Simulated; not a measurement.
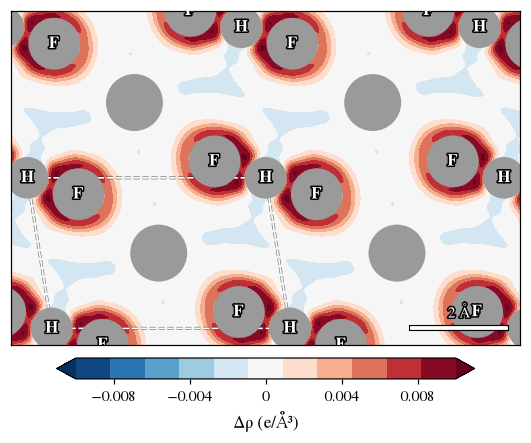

NaHF$_{2}$: difference of two self-consistent densities at the same geometry, ρ(HSE06) − ρ(r2SCAN), on the (010) plane of the conventional cell. Grey discs cover the cores, where the PAW densities can't be compared. Cores are masked to 1.0 Å (Na), 0.4 Å (H) and 0.6 Å (F).

Space group C2. The cell comes from a database of computed structures, not from a measurement.

Both runs: unnamed code, scalar-relativistic, plane waves and PAW, cutoffs of 420 and 500 eV, same k-points and PAW files (made with PBE).

### How does the change of level move the electrons?

Against r2SCAN, and outside the masked cores, the largest gain, 0.010 e/Å³, lies 0.7 Å from a fluorine nucleus and 0.7 Å from a hydrogen one, and the largest loss lies at the edge of the masked core of H.
Bader charges are Na +0.92, H +0.73 and F −0.82 e with r2SCAN and Na +0.92, H +0.74 and F −0.83 e with HSE06.
At this volume the pressure is −3 GPa with r2SCAN and roughly −2 GPa with HSE06.
The gap on the mesh is 7.27 eV with r2SCAN and 8.69 eV with HSE06.

Run times: 4 min (HSE06) and 34 s (base cell), on 1 thread of Intel(R) Xeon(R) 6975P-C (Granite Rapids) (shared host).
